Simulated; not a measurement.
## AlNi: single-point calculation

AlNi (Pm-3m, 2 atoms in the cell), computed with DFT PBE, scalar-relativistic, plane waves, PAW, no spin polarisation.

The structure derives from an entry of the Crystallography Open Database. It belongs to a series of runs on one base structure; here: volume × 1.10. Figures and captions count atoms from 1; the log counts them from 0 in places.

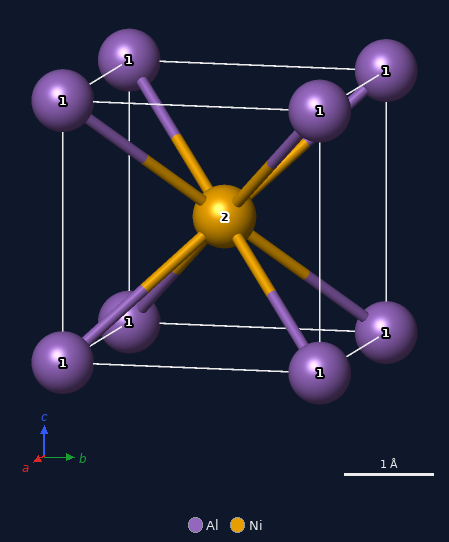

**Figure 1.** The input geometry (ball-and-stick view of the cell of the calculation, seen slightly off an axis; atoms are numbered from 1 in the order of the input). Near neighbours in the crystal (not all of them lie inside the picture): Al has 8 Ni at 2.59 Å; Ni has 8 Al at 2.59 Å.

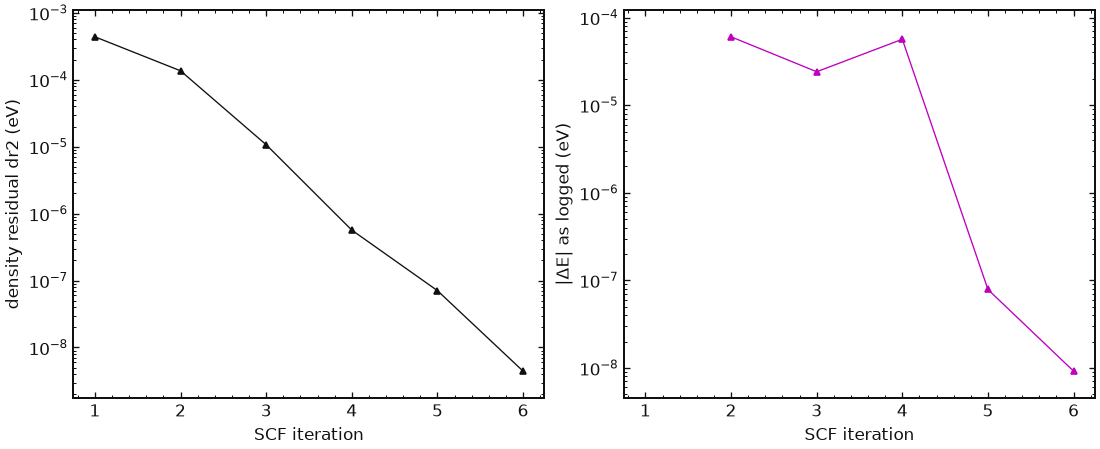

**Figure 2.** Convergence of the self-consistent field: density residual dr2 and size of the energy change against the SCF iteration. The residual falls at every step.

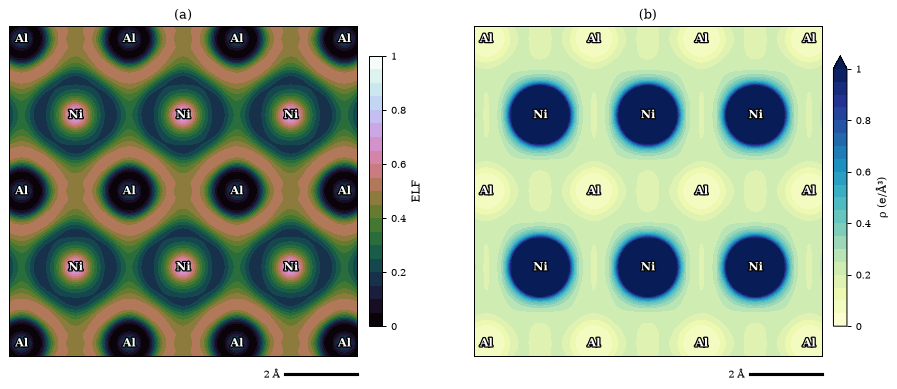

**Figure 3.** (a) electron localisation function; (b) valence pseudo-density on the (110) plane of the conventional cell. The section cuts through Al and Ni sites. Al–Ni (2.59 Å): ρ is about 0.26 e/Å³ halfway; the ELF is about 0.40 at the midpoint, which marks metallic bonding. Away from the nuclei the density in this plane falls to 0.17 e/Å³ at its lowest. The strong features right at Ni lie inside the PAW spheres (semicore, d or f shells) and say nothing about bonding. In a PAW calculation such maps are meaningful between the atoms, not at the nuclei.

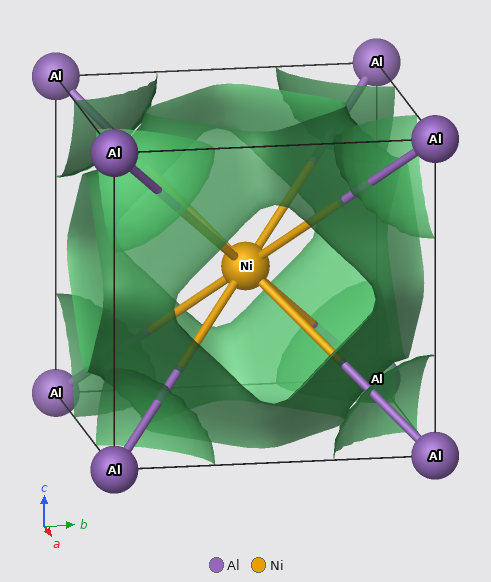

**Figure 4.** Isosurface of the electron localisation function at 0.45 (green), seen slightly off an axis. Core shells and regions of very low density are left out. Sticks mark near contacts. The outline is the cell set on symmetry axes. Values along some short contacts: Al–Ni (2.59 Å): the ELF is about 0.40 at the midpoint, as expected for metallic bonding.

The input that produced these results follows, with the program's output.

**Input**
```yaml
crystal:
  lattice:
    - [2.9864726044, 0.0, 0.0]
    - [0.0, 2.9864726044, 0.0]
    - [0.0, 0.0, 2.9864726044]
  atoms:
    - { symbol: Al, position: [0.0, 0.0, 0.0] }
    - { symbol: Ni, position: [0.5, 0.5, 0.5] }
basis:
  ecutwfc: 420
kpoints:
  mp_grid: { grid: [14, 14, 14] }
hamiltonian:
  xc: pbe
scf:
  occupations: { method: gaussian, width: 0.1 }
output:
  forces: true
  stress: true
  eigenvalues: true
  write_density: true
  write_potential: true
  elf: true
  volumetric_format: npy
```

Launched with:
```bash
dft run input.yaml --threads 1 --pin off --max-ram 2560MiB --backend cpu --events-out ev --progress --plain --runs-dir out
```

**Output**
```
Engine: dft, x86_64-unknown-linux-gnu
Pseudopotentials: kind: paw
Pseudopotential: Al, paw, valence charge 3, recommended cutoff 420 eV (normal), Al.paw
Pseudopotential: Ni, paw, valence charge 18, recommended cutoff 420 eV (normal), Ni.paw
Functional definition: PBE
  parameter kappa = 0.804
  parameter beta = 0.06672455060314922
  exchange = pbe_x(kappa = kappa, mu = beta*pi^2/3)
  correlation = pbe_c(beta = beta)
Crystal: 2 atoms, lattice volume = 26.636 Å³
Basis set: ecut = 420 eV, 485 PW (Γ), exchange–correlation on 40×40×40 points (8 copies of the dense FFT grid, shifted against one another)
Bands: 15, of which v1, the nominal top of the filled ones, is band 11 counted from 1 (10 counted from 0)
Symmetry: 48 space group operations
Space group: Pm-3m (ITA 221), of the structure as read, at distance tolerance 3.0e-5 Å
k-points: 120 of 2744
Non-local potential: Al, projectors of the file, l = 0: 2, l = 1: 2, l = 2: 1
Non-local potential: Ni, projectors of the file, l = 0: 3, l = 1: 2, l = 2: 3, l = 3: 1
PAW form: soft (Blöchl's): semilocal exchange-correlation on the pseudo side does not see the compensation charge
PAW one-centre angular grid: Al, 110 points (default); XC on 64 Gauss nodes
PAW one-centre angular grid: Ni, 590 points (default); XC on 64 Gauss nodes
Initial density: superposition of atomic densities (neutral atoms: chi_scale 0, normalization atom), corrected by the library's trained network
Initial wavefunctions: pseudopotential atomic-orbital guess
Functional: x = pbe(κ = 0.804, μ = 0.2195149727645171), c = pbe(β = 0.06672455060314922)
SCF iter   1: F=—  HF=-6378.430197 eV  |F-HF|=—  |Δ(HF+E_count)|=         —  Δρ=1.80e-3  dr2=4.38e-4  ethr=1.77e-3  ⟨swp⟩=4.5  Hψ=8143  notcnv=0
preconditioner: auto → none  [metal: Δε(μ)=0.038 eV  Ē_g=8.825 eV  σ=0.100 eV  W_gap=0.21  n_scr=6 (ndim 8)  ℏωp=25.9 eV  f_vac=0.000  D(μ)=1.09/eV (n_scr^D=6)  sad-step TF]
SCF iter   2: F=—  HF=-6378.430257 eV  |F-HF|=—  |Δ(HF+E_count)|=   6.04e-5  Δρ=9.37e-4  dr2=1.36e-4  ethr=2.09e-6  ⟨swp⟩=2.1  Hψ=3900  notcnv=0
SCF iter   3: F=—  HF=-6378.430281 eV  |F-HF|=—  |Δ(HF+E_count)|=   2.41e-5  Δρ=2.65e-4  dr2=1.07e-5  ethr=6.49e-7  ⟨swp⟩=1.0  Hψ=1760  notcnv=0
SCF iter   4: F=—  HF=-6378.430225 eV  |F-HF|=—  |Δ(HF+E_count)|=   5.66e-5  Δρ=5.90e-5  dr2=5.67e-7  ethr=5.11e-8  ⟨swp⟩=2.2  Hψ=2480  notcnv=0
iter 5 did not close the SCF: its close was put off for the readings that it lacked (scf_convergence_deferred on its scf_iter line)
SCF iter   5: F=-6378.430225 eV  HF=-6378.430225 eV  |F-HF|=7.76e-8  |Δ(HF+E_count)|=   7.86e-8  Δρ=2.21e-5  dr2=7.07e-8  ethr=2.70e-9  ⟨swp⟩=2.3  Hψ=2443  notcnv=0
SCF iter   6: F=-6378.430225 eV  HF=-6378.430225 eV  |F-HF|=4.80e-9  |Δ(HF+E_count)|=   9.18e-9  Δρ=5.78e-6  dr2=4.43e-9  ethr=3.37e-10  ⟨swp⟩=6.5  Hψ=9769  notcnv=0
SCF 1 converged in 6 iterations: F = -6378.430225 eV  dr2 = 4.43e-9
  greatest PAW one-centre occupation: 1.001 electrons in one spin orbital (limit 2), on the Ni atom at site 1 (counted from 0), in its partial waves of l = 1
SCF converged after 6 iterations
Free energy (F): -6378.430225 eV
Harris-Foulkes:  -6378.430225 eV  (|F-HF|=4.80e-9)
Internal energy: -6378.424744 eV  (E = F + TS)
E sigma→0 (E₀):  -6378.427484 eV
Entropy (-TS):   -0.005481 eV (-2.741 meV/atom)
Fermi energy:    12.201999 eV
--- Per-component energies (eV) ---
  E_band       = -366.907921
  E_kinetic    = 307.259241
  E_local      = -4596.313950  (includes V_loc(G=0)·N_el)
  E_nonlocal   = 648.511700
  E_hartree    = 1974.224680
  E_xc         = -124.456854
  E_vxc        = -138.213403  (∫ρ·V_xc dr)
  E_paw        = -2101.068781  (= ΣΔE_a)
  E_vpaw       = -536.607209  (= ΣTr[D̂ρ^β])
  E_aug_tail   = 0.000549  (compensation charges beyond the density's cutoff)
  E_ewald      = -2486.581328
  E_smearing   = -0.005481  (= −TS)
  E_closure    = 0.000000  (closes the sum)
  Σ components = -6378.430225   (vs F -6378.430225, Δ=0.00e0)
--- Forces (eV/Å), atoms counted from 1 ---
  atom   1  Al    -0.00000000    -0.00000000     0.00000000
  atom   2  Ni     0.00000000    -0.00000000     0.00000000
  max |Σ_I F_I| component: 7.70e-29 eV/Å
--- Stress (GPa, compression-positive) ---
      -12.313685       0.000000      -0.000000
       -0.000000     -12.313685       0.000000
       -0.000000       0.000000     -12.313685
  P = ⅓ Tr σ = -12.3137 GPa (-123.137 kbar)
--- Band table (eV; the first three rows and the last of 120) ---
  k-point 0: bands = ["-90.8520", "-51.2549", "-51.2549", "-51.2549", "1.8251", "9.4727", "9.4727", "10.9007", "10.9007", "10.9007", "17.2686", "17.2686", "17.2686", "19.9749", "19.9749"]
  k-point 1: bands = ["-90.8520", "-51.2556", "-51.2549", "-51.2549", "1.9122", "9.4639", "9.4915", "10.8649", "10.8649", "10.9044", "16.3700", "17.3832", "17.3832", "19.9867", "20.7484"]
  k-point 2: bands = ["-90.8519", "-51.2576", "-51.2547", "-51.2547", "2.1725", "9.4134", "9.5450", "10.7683", "10.7683", "10.9147", "14.8677", "17.7178", "17.7178", "20.0216", "21.7963"]
  k-point 119: bands = ["-90.8497", "-51.2667", "-51.2667", "-51.2667", "8.6297", "8.6297", "8.6297", "11.3802", "11.3802", "14.2754", "14.2754", "14.2754", "14.9990", "16.2393", "16.2393"]
```

**Key numbers**

```json
{"quantity": "outcome", "value": "converged"}
{"quantity": "space group (tolerance 0.01 Å)", "value": "Pm-3m (221)"}
{"quantity": "electrons treated", "value": "21"}
{"quantity": "free energy", "value": "−6378.4302 eV"}
{"quantity": "Fermi energy", "value": "12.202 eV"}
{"quantity": "gap on the k-point mesh", "value": "none (metallic)"}
{"quantity": "pressure", "value": "−12.31 GPa"}
{"quantity": "largest force (length of the vector)", "value": "under 0.001 eV/Å"}
{"quantity": "hardware", "value": "1 thread of Intel Xeon @ 2.90GHz (Ice Lake), 64 GiB of memory available, shared host"}
{"quantity": "wall time", "value": "3.7 s"}
{"quantity": "peak memory", "value": "0.38 GiB"}
```

The run has no spin polarisation, so a magnetic state may lie lower. The cell is under a tension of 12.3 GPa at this level, so it is not at its volume of zero pressure.
